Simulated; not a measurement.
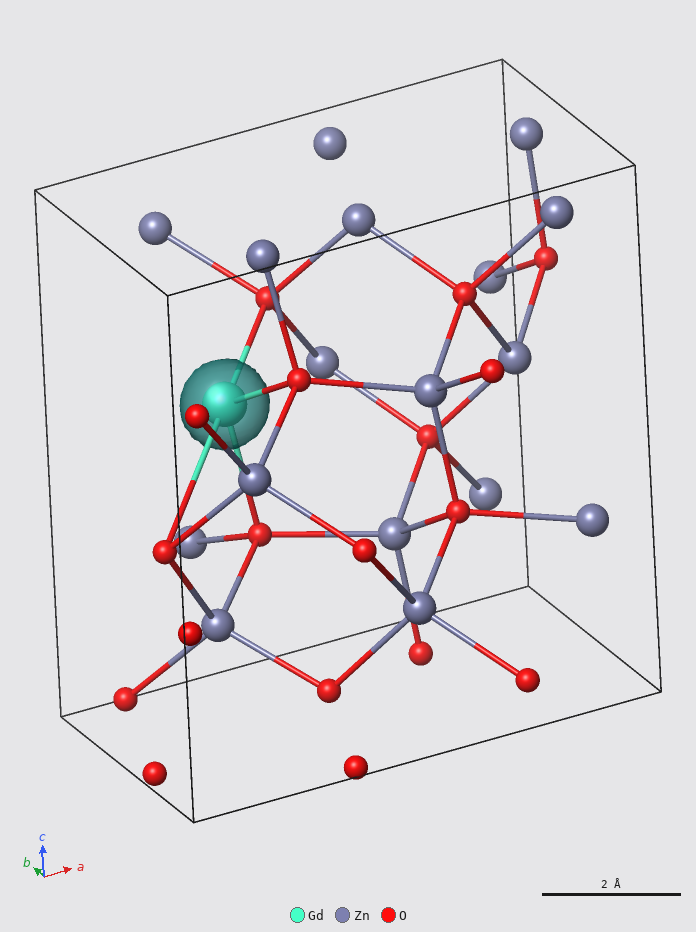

Figure 1: GdZn$_{17}$O$_{18}$ (cell with a defect). Isosurface of the spin density at +1.5 e/Å³ (teal), seen slightly off an axis. Sticks mark near contacts.

Spin-polarised.

Method: DFT PBEsol, scalar-relativistic, plane waves, PAW.

In a PAW calculation such maps are meaningful between the atoms, not at the nuclei.

Describe the spin distribution.

The largest spin moments sit on Gd: +6.7 μB in one cell of 36 atoms: a single local moment. The cell of the calculation (36 atoms) carries 6.5 μB of net spin moment.

The PBEsol relaxation behind this (36 atoms in its input) needed 80 s on 8 threads of Arm Neoverse V1, with a peak memory of 2 GiB. The host was shared, so the time is rough. The program was a development build.
